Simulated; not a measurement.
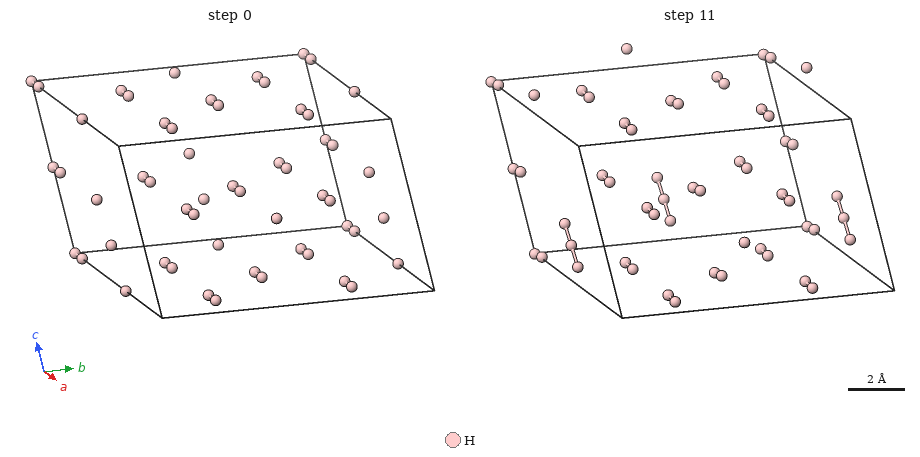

The structure of a defect cell of composition H (started half-way along a vacancy jump, in the symmetry of that start) before (left) and after (right) a relaxation, at one scale.

Style: ball-and-stick. Shown: the conventional cell (2 times the calculation's cell) (origin shifted), slightly off an axis. Lengths and directions refer to the drawn axes.

Theory: DFT PBE, scalar-relativistic, plane waves, PAW. (plane-wave cutoff 420 eV; k-point mesh 4 × 4 × 4; occupations gaussian; smearing width 0.05 eV; no spin polarisation; atoms relaxed in a fixed cell; force threshold 0.02 eV/Å; at most 60 steps)

### What changed between the two?

The largest moves, 1.07 Å, are those of H atoms. The cell doesn't change. Near-neighbour distances that change, for instance: H–H 2.006 → 0.934 Å. The energy falls by 4.024 eV per cell of the calculation in 9 accepted moves (11 points after the start). Largest force component: 1.1 eV/Å at the start, 0.019 eV/Å at the end. The line search rejected the trial step at point 6 of the run, counted from 0. 1 step only repeated the SCF at the same geometry.

Limits of the set-up: the periodic images lie only 7.0 Å apart, so the values are limited by the cell's size.

The PBE relaxation behind this (15 atoms in its input) took 18 s of wall time on 4 threads of Intel Xeon Platinum 8488C (Sapphire Rapids), with a peak memory of 0.6 GiB. The command was `dft run input.yaml --threads 4 --pin off --max-ram 9216MiB --backend cpu --events-out ev --progress --plain --runs-dir out`. The host was shared with other jobs. The program was a development build.
